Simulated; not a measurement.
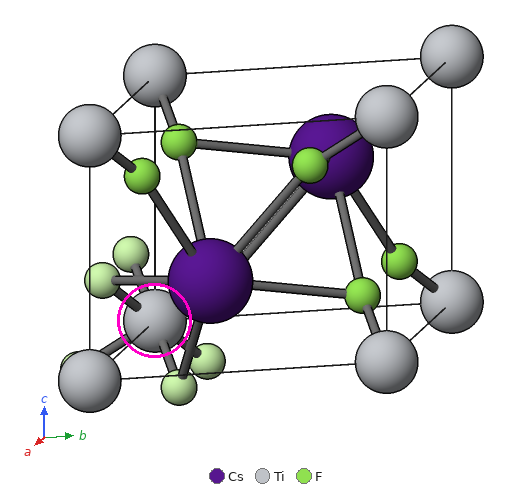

Shown here is a ball-and-stick view of the crystal, taken slightly off an axis. The edges of the conventional unit cell are marked. The neighbours of the ringed atom that lie outside the box are added in fainter colours.

Cell dimensions are a = 6.205 Å, b = 6.205 Å, c = 4.974 Å, α = 90.00°, β = 90.00°, γ = 120.00°.

Counted as bonded: Cs–F up to 3.91 Å, F–Ti up to 2.37 Å (cut-off distances).

The composition is Cs2TiF6.

### Identify the space group.

P-3m1 (No. 164), with Cs on 2d, Ti on 1a and F on 6i.

### Describe the circled atom and its bonds.

It is the only titanium atom in the cell, bonded to six F in an octahedral arrangement at about 1.9 Å.

### What extended units do the bonds make?

With all bonds counted the structure is a three-dimensional framework. Leaving out the bonds to Cs, what remains is separate TiF6 groups.

It derives from a measured structure from the Crystallography Open Database. The structure drawn was relaxed with DFT, r2SCAN, plane waves, PAW.

Time and hardware: the r2SCAN relaxation behind this (9 atoms in its input) took 58 s of wall time on 2 threads (processor not recorded). The command was `dft run input.yaml --threads 2 --pin off --max-ram 29491MiB --backend cpu --events-out ev --progress --plain --runs-dir out`. The program was a development build.
